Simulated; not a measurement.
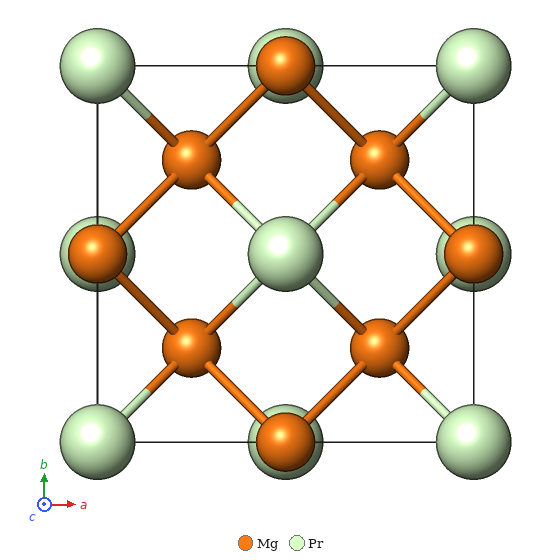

Ball-and-stick drawing of the structure, looking along the c axis. One conventional unit cell is outlined, and atoms on its boundary appear in each equivalent place.

The box has a = 7.41 Å, b = 7.41 Å, c = 7.41 Å, α = 90.00°, β = 90.00°, γ = 90.00°.

The composition is PrMg$_{3}$.

**What are the crystal system and the lattice centring?**

Face-centred cubic.

**Does the bonding give isolated units, chains, sheets or a framework?**

The bonds build a three-dimensional framework.

Origin of the cell: a structure as deposited in the Crystallography Open Database. Earlier steps of the study, as a rule a relaxation of our own, may have changed the cell and positions, so they can lie some per cent off the listed ones. The program was used for an electronic-structure calculation on it.

The run behind this (8 atoms in its input) took 4.7 min of wall time on 2 threads of Arm Neoverse V1, with a peak memory of 1 GiB. The host was shared, so the time is rough. The program was a development build.
